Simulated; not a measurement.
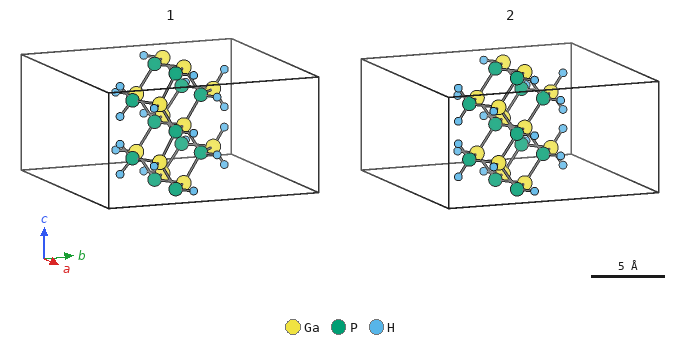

Two geometries of a wire of composition GaPH2, drawn at one scale. One is the start of a relaxation, the other its converged end. The picture is a ball-and-stick view of the 2 repeat of the cell, with the vacuum cut short, seen slightly off an axis.

All numbers below come from an electronic-structure code, DFT PBE, scalar-relativistic, plane waves, PAW. Settings: plane-wave cutoff 420 eV; k-point mesh 1 × 1 × 9; occupations gaussian; smearing width 0.05 eV; no spin polarisation; cell relaxed at fixed a, b, alpha, beta, gamma; force threshold 0.02 eV/Å; at most 45 steps.

### Which one is relaxed?

Structure 1 is the relaxed one. Case: wire along [1 1 0], 10 atoms a period, capped with H. The energy falls by 0.801 eV per cell of the calculation in 7 accepted moves (8 points after the start). The largest force component goes from 1.3 to 0.0053 eV/Å. The SCF was repeated once at an unchanged geometry on a basis and grid sized afresh for the cell, which shifted the energy by 8.2 meV per cell of the calculation at most. The atom that moves furthest relative to the structure's centre is an H atom (0.25 Å). By element the largest moves are H 0.25 Å, P 0.23 Å, Ga 0.20 Å. Along the periodic axis the drawn cell goes c 7.785 → 8.096 Å (+4.0 %). Near-neighbour distances that change, for instance: Ga–P 2.384 → 2.459 Å, Ga–P 2.384 → 2.419 Å, Ga–H 1.570 → 1.535 Å, Ga–P 2.384 → 2.367 Å. Among the angles between lasting bonds that change: P–Ga–P 109.5° → 94.8°, H–P–H 109.5° → 96.0°, Ga–P–Ga 109.5° → 122.6°.

Cost: the PBE cell relaxation behind this (20 atoms in its input) took 2.4 min of wall time on 4 threads of Arm Neoverse V2, with a peak memory of 2.1 GiB. The command was `dft run input.yaml --threads 4 --pin off --max-ram 11264MiB --backend cpu --events-out ev --progress --plain --runs-dir out`. The host was shared, so the time is rough. The program was a development build.
